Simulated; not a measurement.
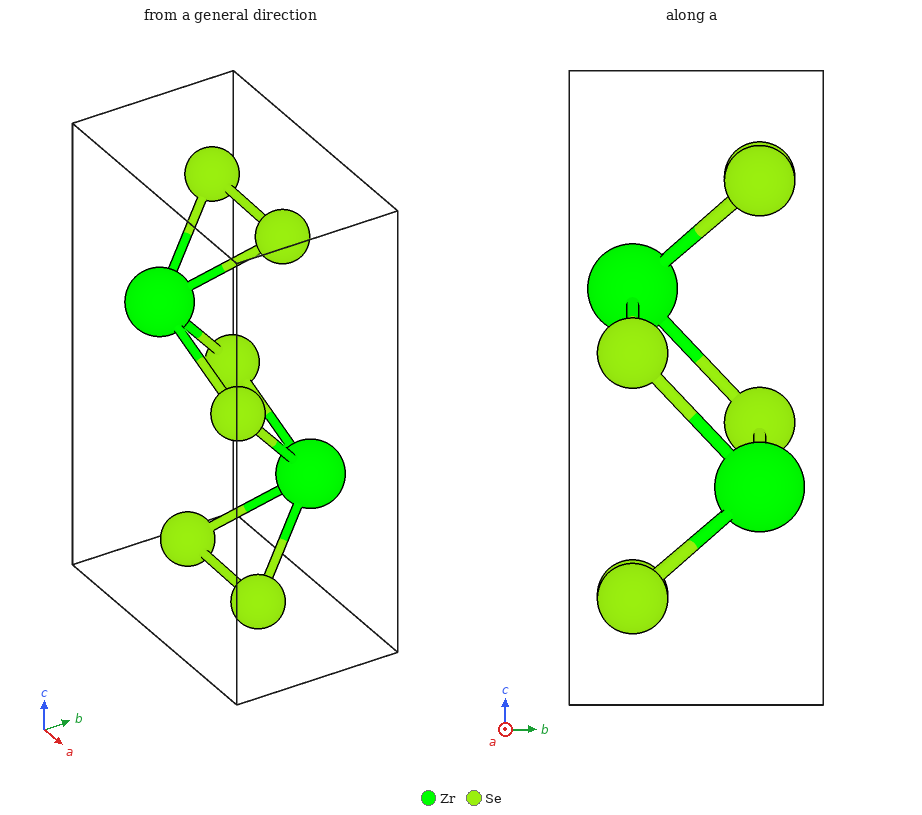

Shown here is a ball-and-stick view of the crystal, taken from a general direction and along the a axis. The conventional unit cell is drawn as a box.

> Which compound is drawn?

ZrSe3. The cell holds 2 Zr, 6 Se, counting shared atoms by their share.

> What lattice type does the structure have?

Primitive monoclinic.

> Determine the space group.

P2_1/m (No. 11), with Zr on 2e, Se on 2e, Se on 2e and Se on 2e.

Origin of the cell: a structure as deposited in the Crystallography Open Database. Earlier steps of the study may have refined or changed the cell and positions. A calculation with the program used it as input.

Timing: the PBE band structure behind this (8 atoms in its input) took 31 s of wall time on 2 threads of AMD EPYC 7R13 (Zen 3), with a peak memory of 1 GiB. The host was shared with other jobs. The program was a development build.
